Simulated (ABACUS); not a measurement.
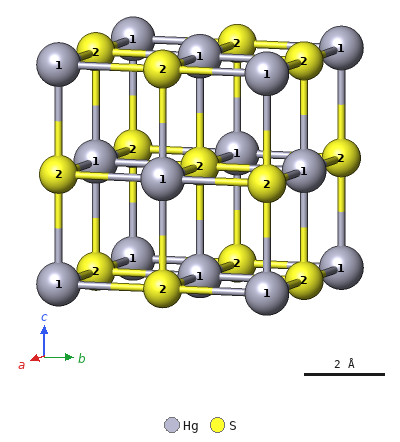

*The structure as given in the input (ball-and-stick view of the cell 4 times as large as that of the calculation, set on its symmetry axes, seen slightly off an axis; atoms are numbered from 1 in the order of the input).*

Near neighbours in the crystal (not all of them lie inside the picture): Hg has 6 S at 2.79 Å; S has 6 Hg at 2.79 Å.

Band-structure run, with input and output: HgS

The run: band-structure run of HgS (2 atoms in the cell). Method and program: Kohn-Sham DFT of a periodic cell, PBE, PseudoDojo NC SR 0.5 PBE stringent, no spin polarisation (ABACUS 3.10.1).

The structure derives from a Materials Project entry. It belongs to a series of runs on one base structure; here: bands on the converged density.

**Input file**
```
INPUT_PARAMETERS
suffix              HgS
calculation         nscf
basis_type          pw
pseudo_dir          ./
symmetry            -1
dft_functional      pbe
ecutwfc             89.0
pseudo_rcut         10
nspin               1
nbands              23
ks_solver           dav
smearing_method     fd
smearing_sigma      0.00367493
scf_thr             1e-08
scf_nmax            100
mixing_type         broyden
mixing_beta         0.7
init_chg            file
pw_diag_thr         1e-07
out_band            1
kpar                4
```

**File STRU**
```
ATOMIC_SPECIES
Hg 200.5920 Hg.upf
S 32.0600 S.upf

LATTICE_CONSTANT
1.8897261246

LATTICE_VECTORS
0.0000000000 2.7907650000 2.7907650000
2.7907650000 0.0000000000 2.7907650000
2.7907650000 2.7907650000 0.0000000000

ATOMIC_POSITIONS
Direct

Hg
0.0
1
0.0000000000 0.0000000000 0.0000000000 1 1 1

S
0.0
1
0.5000000000 0.5000000000 0.5000000000 1 1 1
```

**File KPT**
```
K_POINTS
12
Line
0.00000000 0.00000000 0.00000000 10 // G
0.50000000 0.00000000 0.50000000 10 // X
0.50000000 0.25000000 0.75000000 10 // W
0.37500000 0.37500000 0.75000000 10 // K
0.00000000 0.00000000 0.00000000 10 // G
0.50000000 0.50000000 0.50000000 10 // L
0.62500000 0.25000000 0.62500000 10 // U
0.50000000 0.25000000 0.75000000 10 // W
0.50000000 0.50000000 0.50000000 10 // L
0.37500000 0.37500000 0.75000000 1 // K
0.62500000 0.25000000 0.62500000 10 // U
0.50000000 0.00000000 0.50000000 1 // X
```

Hardware: 4 threads of Intel Xeon (Sapphire Rapids), 16 GiB of memory available, shared host.

Launched with:
```bash
OMP_NUM_THREADS=1 mpirun -np 4 abacus > log
```

**Log**
```
ABACUS v3.10.1

               Atomic-orbital Based Ab-initio Computation at UStc

 ------------------------------------------------------------------------------------

 READING GENERAL INFORMATION
                           global_out_dir = OUT.HgS/
                           global_in_card = INPUT
                               pseudo_dir = ./
                              orbital_dir =
                                    DSIZE = 4
                                    GSIZE = 1

 READING UNITCELL INFORMATION
                                    ntype = 2
                  lattice constant (Bohr) = 1.88973
              lattice constant (Angstrom) = 1

 READING ATOM TYPE 1
                               atom label = Hg
                      L=0, number of zeta = 1
                      L=1, number of zeta = 1
                      L=2, number of zeta = 1
             number of atom for this type = 1

 READING ATOM TYPE 2
                               atom label = S
                      L=0, number of zeta = 1
                      L=1, number of zeta = 1
                      L=2, number of zeta = 1
             number of atom for this type = 1

                        TOTAL ATOM NUMBER = 2
DIRECT COORDINATES
    atom                   x                   y                   z     mag                  vx                  vy                  vz
taud_Hg1            0.0000000000        0.0000000000        0.0000000000  0.0000        0.0000000000        0.0000000000        0.0000000000
taud_S1            0.5000000000        0.5000000000        0.5000000000  0.0000        0.0000000000        0.0000000000        0.0000000000

                          Volume (Bohr^3) = 293.357
                             Volume (A^3) = 43.471

 Lattice vectors: (Cartesian coordinate: in unit of a_0)
                   +0            +2.79076            +2.79076
             +2.79076                  +0            +2.79076
             +2.79076            +2.79076                  +0
 Reciprocal vectors: (Cartesian coordinate: in unit of 2 pi/a_0)
            -0.179162           +0.179162           +0.179162
            +0.179162           -0.179162           +0.179162
            +0.179162           +0.179162           -0.179162
 The esolver type has been set to : ksdft_pw

                PAO radial cut off (Bohr) = 10

 Read in pseudopotential file is Hg.upf
                     pseudopotential type = NC
          exchange-correlation functional = PBE
                 nonlocal core correction = 1
                        valence electrons = 20
                                     lmax = 3
                           number of zeta = 4
                     number of projectors = 7
                           L of projector = 0
                           L of projector = 0
                           L of projector = 1
                           L of projector = 1
                           L of projector = 2
                           L of projector = 2
                           L of projector = 3
                PAO radial cut off (Bohr) = 10

 Read in pseudopotential file is S.upf
                     pseudopotential type = NC
          exchange-correlation functional = PBE
                 nonlocal core correction = 1
                        valence electrons = 6
                                     lmax = 2
                           number of zeta = 2
                     number of projectors = 6
                           L of projector = 0
                           L of projector = 0
                           L of projector = 1
                           L of projector = 1
                           L of projector = 2
                           L of projector = 2
     initial pseudo atomic orbital number = 14

 SETUP THE ELECTRONS NUMBER
            electron number of element Hg = 20
      total electron number of element Hg = 20
             electron number of element S = 6
       total electron number of element S = 6
            AUTOSET number of electrons:  = 26
                           occupied bands = 13
                                   NBANDS = 23
                                   NLOCAL = 18

%%%%%%%%%%%%%%%%%%%%%%%%%%%%%%%%%%%%%%%%%%%%%%%%%%%%%%%%%%%%%%%%%%%%%%%%%%%%%%%%%%%%%%%%%%%%%%%%%%%%%%%%%%
 Warning: the number of valence electrons in pseudopotential > 12 for Hg: [Xe] 4f14 5d10 6s2
 Pseudopotentials with additional electrons can yield (more) accurate outcomes, but may be less efficient.
 If you're confident that your chosen pseudopotential is appropriate, you can safely ignore this warning.
%%%%%%%%%%%%%%%%%%%%%%%%%%%%%%%%%%%%%%%%%%%%%%%%%%%%%%%%%%%%%%%%%%%%%%%%%%%%%%%%%%%%%%%%%%%%%%%%%%%%%%%%%%

 SETUP THE PLANE WAVE BASIS
 energy cutoff for charge/potential (unit:Ry) = 356
            fft grid for charge/potential = [ 45, 45, 45 ]
                        fft grid division = [ 1, 1, 1 ]
        big fft grid for charge/potential = [ 45, 45, 45 ]
                                     nbxx = 91125
                                     nrxx = 91125

 SETUP PLANE WAVES FOR CHARGE/POTENTIAL
                    number of plane waves = 33319
                         number of sticks = 1369

 PARALLEL PW FOR CHARGE/POTENTIAL
     PROC   COLUMNS(POT)             PW
        1           1369          33319
 --------------- sum -------------------
        1           1369          33319
                            number of |g| = 337
                                  max |g| = 32.1954
                                  min |g| = 0

----------- Double Check Mixing Parameters Begin ------------
mixing_type: broyden
mixing_beta: 0.7
mixing_gg0: 1
mixing_gg0_min: 0.1
mixing_ndim: 8
----------- Double Check Mixing Parameters End ------------

 SETUP K-POINTS
                                    nspin = 1
                                   nkstot = 102
K-POINTS DIRECT COORDINATES
 KPOINTS    DIRECT_X    DIRECT_Y    DIRECT_Z  WEIGHT
       1  0.00000000  0.00000000  0.00000000  1.0000
       2  0.05000000  0.00000000  0.05000000  1.0000
       3  0.10000000  0.00000000  0.10000000  1.0000
       4  0.15000000  0.00000000  0.15000000  1.0000
       5  0.20000000  0.00000000  0.20000000  1.0000
       6  0.25000000  0.00000000  0.25000000  1.0000
       7  0.30000000  0.00000000  0.30000000  1.0000
       8  0.35000000  0.00000000  0.35000000  1.0000
       9  0.40000000  0.00000000  0.40000000  1.0000
      10  0.45000000  0.00000000  0.45000000  1.0000
      11  0.50000000  0.00000000  0.50000000  1.0000
      12  0.50000000  0.02500000  0.52500000  1.0000
      13  0.50000000  0.05000000  0.55000000  1.0000
      14  0.50000000  0.07500000  0.57500000  1.0000
      15  0.50000000  0.10000000  0.60000000  1.0000
      16  0.50000000  0.12500000  0.62500000  1.0000
      17  0.50000000  0.15000000  0.65000000  1.0000
      18  0.50000000  0.17500000  0.67500000  1.0000
      19  0.50000000  0.20000000  0.70000000  1.0000
      20  0.50000000  0.22500000  0.72500000  1.0000
      21  0.50000000  0.25000000  0.75000000  1.0000
      22  0.48750000  0.26250000  0.75000000  1.0000
      23  0.47500000  0.27500000  0.75000000  1.0000
      24  0.46250000  0.28750000  0.75000000  1.0000
      25  0.45000000  0.30000000  0.75000000  1.0000
      26  0.43750000  0.31250000  0.75000000  1.0000
      27  0.42500000  0.32500000  0.75000000  1.0000
      28  0.41250000  0.33750000  0.75000000  1.0000
      29  0.40000000  0.35000000  0.75000000  1.0000
      30  0.38750000  0.36250000  0.75000000  1.0000
[... 72 further k points ...]

           k-point number in this process = 26
       minimum distributed K point number = 25

[... K-POINTS CARTESIAN COORDINATES: 26 rows ...]

[... K-POINTS DIRECT COORDINATES: 26 rows ...]

 SETUP PLANE WAVES FOR WAVE FUNCTIONS
     energy cutoff for wavefunc (unit:Ry) = 89
              fft grid for wave functions = [ 45, 45, 45 ]
                    number of plane waves = 5029
                         number of sticks = 379

 PARALLEL PW FOR WAVE FUNCTIONS
     PROC   COLUMNS(POT)             PW
        1            379           5029
 --------------- sum -------------------
        1            379           5029

 SETUP NONLOCAL PSEUDOPOTENTIALS IN PLANE WAVE BASIS
 Hg non-local projectors:
 projector 1 L=0
 projector 2 L=0
 projector 3 L=1
 projector 4 L=1
 projector 5 L=2
 projector 6 L=2
 projector 7 L=3
 S non-local projectors:
 projector 1 L=0
 projector 2 L=0
 projector 3 L=1
 projector 4 L=1
 projector 5 L=2
 projector 6 L=2
      TOTAL NUMBER OF NONLOCAL PROJECTORS = 43

 Init Non-Local PseudoPotential table :
 Init Non-Local-Pseudopotential done.

                                     npwx = 4184

 Make real space PAO into reciprocal space.
       max mesh points in Pseudopotential = 1001
     dq(describe PAO in reciprocal space) = 0.01
                                    max q = 1136

 number of pseudo atomic orbitals for Hg is 4
WARNING: norm of atomic wavefunction # 4 of atomic type Hg is 0.999982, renormalized

 number of pseudo atomic orbitals for S is 2
WARNING: norm of atomic wavefunction # 2 of atomic type S is 0.999996, renormalized

 -------------------------------------------
 NONSELF-CONSISTENT
 -------------------------------------------
                                 init_chg = file
 try to read charge from file
 Read in the charge density: OUT.HgS//HgS-CHARGE-DENSITY.restart

 PW ALGORITHM --------------- ION=   1  ELEC=   1--------------------------------

 k(1/102) Iter steps (avg)=11 threshold=1e-07

 k(2/102) Iter steps (avg)=9 threshold=1e-07

 k(3/102) Iter steps (avg)=10 threshold=1e-07
 k(4/102) Iter steps (avg)=10 threshold=1e-07
 k(5/102) Iter steps (avg)=11 threshold=1e-07
 k(6/102) Iter steps (avg)=11 threshold=1e-07
 k(7/102) Iter steps (avg)=15 threshold=1e-07
 k(8/102) Iter steps (avg)=20 threshold=1e-07
 k(9/102) Iter steps (avg)=23 threshold=1e-07
 k(10/102) Iter steps (avg)=21 threshold=1e-07

 k(11/102) Iter steps (avg)=16 threshold=1e-07
 k(12/102) Iter steps (avg)=17 threshold=1e-07
 k(13/102) Iter steps (avg)=20 threshold=1e-07
 k(14/102) Iter steps (avg)=23 threshold=1e-07
 k(15/102) Iter steps (avg)=22 threshold=1e-07
 k(16/102) Iter steps (avg)=25 threshold=1e-07
 k(17/102) Iter steps (avg)=25 threshold=1e-07
 k(18/102) Iter steps (avg)=23 threshold=1e-07
 k(19/102) Iter steps (avg)=25 threshold=1e-07
 k(20/102) Iter steps (avg)=28 threshold=1e-07
 k(21/102) Iter steps (avg)=20 threshold=1e-07
 k(22/102) Iter steps (avg)=24 threshold=1e-07
 k(23/102) Iter steps (avg)=23 threshold=1e-07
 k(24/102) Iter steps (avg)=22 threshold=1e-07
 k(25/102) Iter steps (avg)=23 threshold=1e-07
 k(26/102) Iter steps (avg)=22 threshold=1e-07
[... levels at 26 k points of this process ...]

 Density error is 0.00000000000
                          Error Threshold = 1.00000000000e-07
----------------------------------------------------------
     Energy           Rydberg                 eV
----------------------------------------------------------
 E_KohnSham     -353.9899442340      -4816.2802762845
 E_KS(sigma->0) -353.9895507096      -4816.2749221100
 E_Harris       -353.9899442340      -4816.2802762845
 E_band         -32.1870558220       -437.9273610229
 E_one_elec     -171.2333941009      -2329.7498476524
 E_Hartree      92.6830861565        1261.0180799531
 E_xc           -61.1205517700       -831.5877689765
 E_Ewald        -214.3182974706      -2915.9500312597
 E_entropy(-TS) -0.0007870489        -0.0107083490
 E_descf        0.0000000000         0.0000000000
 E_exx          0.0000000000         0.0000000000
 E_Fermi        0.7510995182         10.2192332131
----------------------------------------------------------

 charge density convergence is achieved
 final etot is -4816.2802763 eV
 EFERMI = 10.219233213 eV

 STATE ENERGY(eV) AND OCCUPATIONS    NSPIN == 1
 1/26 kpoint (Cartesian) = 0.0000 0.0000 0.0000 (4111 pws)
       1       -104.004      0.0196078
       2       -52.3441      0.0196078
       3       -52.3441      0.0196078
       4       -52.3441      0.0196078
       5       -2.81519      0.0196078
       6        4.13141      0.0196078
       7        4.13141      0.0196078
       8        4.13141      0.0196078
       9        4.13882      0.0196078
      10        4.13882      0.0196078
      11        9.09942      0.0196078
      12        9.09942      0.0196078
      13        9.09942      0.0196078
      14        9.42123      0.0196078
      15        19.8576    3.75231e-86
      16        19.8576    3.75231e-86
      17        19.8576    3.75231e-86
      18        21.0912        0.00000
      19        21.2394        0.00000
      20        21.2394        0.00000
      21        21.2394        0.00000
      22        22.8460        0.00000
      23        22.8460        0.00000

 2/26 kpoint (Cartesian) = 0.0000 0.017916 0.0000 (4171 pws)
       1       -104.004      0.0196078
       2       -52.3442      0.0196078
       3       -52.3442      0.0196078
       4       -52.3442      0.0196078
       5       -2.78659      0.0196078
       6        4.10010      0.0196078
       7        4.12524      0.0196078
       8        4.13689      0.0196078
       9        4.13689      0.0196078
      10        4.14288      0.0196078
      11        8.53726      0.0196078
      12        9.08233      0.0196078
      13        9.08233      0.0196078
      14        10.1124      0.0175383
      15        19.5442    1.97875e-83
      16        19.6495    2.41171e-84
      17        19.6495    2.41170e-84
      18        20.2334        0.00000
      19        21.5006        0.00000
      20        21.5618        0.00000
      21        21.5618        0.00000
      22        22.8682        0.00000
      23        23.5654        0.00000

 3/26 kpoint (Cartesian) = 0.0000 0.035832 0.0000 (4172 pws)
       1       -104.004      0.0196078
       2       -52.3443      0.0196078
       3       -52.3442      0.0196078
       4       -52.3442      0.0196078
       5       -2.70407      0.0196078
       6        3.99352      0.0196078
       7        4.10738      0.0196078
       8        4.15386      0.0196078
       9        4.15386      0.0196078
      10        4.15470      0.0196078
      11        7.99477      0.0196078
      12        9.02881      0.0196078
      13        9.02881      0.0196078
      14        11.0126    2.51961e-09
      15        18.7141    3.21262e-76
      16        19.0251    6.39543e-79
      17        19.3134    2.00317e-81
      18        19.3134    2.00317e-81
      19        22.2359        0.00000
      20        22.2359        0.00000
      21        22.3067        0.00000
      22        22.9354        0.00000
      23        24.2087        0.00000

 4/26 kpoint (Cartesian) = 0.0000 0.053749 0.0000 (4152 pws)
       1       -104.004      0.0196078
       2       -52.3445      0.0196078
       3       -52.3443      0.0196078
       4       -52.3443      0.0196078
       5       -2.57766      0.0196078
       6        3.84981      0.0196078
       7        4.07963      0.0196078
       8        4.17315      0.0196078
       9        4.18352      0.0196078
      10        4.18352      0.0196078
      11        7.60291      0.0196078
      12        8.93409      0.0196078
      13        8.93409      0.0196078
      14        11.8741    8.29560e-17
      15        17.3147    4.59267e-64
      16        18.5356    1.14221e-74
      17        19.0762    2.30059e-79
      18        19.0762    2.30058e-79
      19        23.0166        0.00000
      20        23.0166        0.00000
      21        23.0486        0.00000
      22        23.2703        0.00000
      23        24.5371        0.00000

 5/26 kpoint (Cartesian) = 0.0000 0.071665 0.0000 (4152 pws)
       1       -104.004      0.0196078
       2       -52.3447      0.0196078
       3       -52.3444      0.0196078
       4       -52.3444      0.0196078
       5       -2.42393      0.0196078
       6        3.71977      0.0196078
       7        4.04480      0.0196078
       8        4.19649      0.0196078
       9        4.22696      0.0196078
      10        4.22696      0.0196078
      11        7.34055      0.0196078
      12        8.79580      0.0196078
      13        8.79580      0.0196078
      14        12.3963    2.41283e-21
      15        16.3802    6.01607e-56
      16        18.1127    5.37546e-71
      17        19.0012    1.03161e-78
      18        19.0012    1.03160e-78
      19        23.2094        0.00000
      20        23.7972        0.00000
      21        23.7972        0.00000
      22        24.3480        0.00000
      23        24.7916        0.00000

 6/26 kpoint (Cartesian) = 0.0000 0.089581 0.0000 (4168 pws)
       1       -104.004      0.0196078
       2       -52.3449      0.0196078
       3       -52.3445      0.0196078
       4       -52.3445      0.0196078
       5       -2.26462      0.0196078
       6        3.66300      0.0196078
       7        4.00637      0.0196078
       8        4.22248      0.0196078
       9        4.28401      0.0196078
      10        4.28401      0.0196078
      11        7.16761      0.0196078
      12        8.61901      0.0196078
      13        8.61901      0.0196078
      14        12.1220    5.82149e-19
      15        16.3586    9.24984e-56
      16        17.7621    5.97217e-68
      17        19.1023    1.36379e-79
      18        19.1023    1.36378e-79
      19        23.4183        0.00000
      20        24.4741        0.00000
      21        24.4741        0.00000
      22        25.0839        0.00000
      23        25.5253        0.00000

[... levels at 20 further k points ...]

 --------------------------------------------
 !FINAL_ETOT_IS -4816.280276284465 eV
 --------------------------------------------

 Output bands in file: OUT.HgS/BANDS_1.dat
```

**Key numbers**

- outcome: converged
- space group (tolerance 0.01 Å): Fm-3m (225)
- electrons treated: 26
- Fermi energy of the self-consistent step: 10.401 eV
- wall time: 13 s (CPU time 50 s)
- peak memory: 0.52 GiB

**Notes**

Spin–orbit coupling is left out, which matters for Hg.
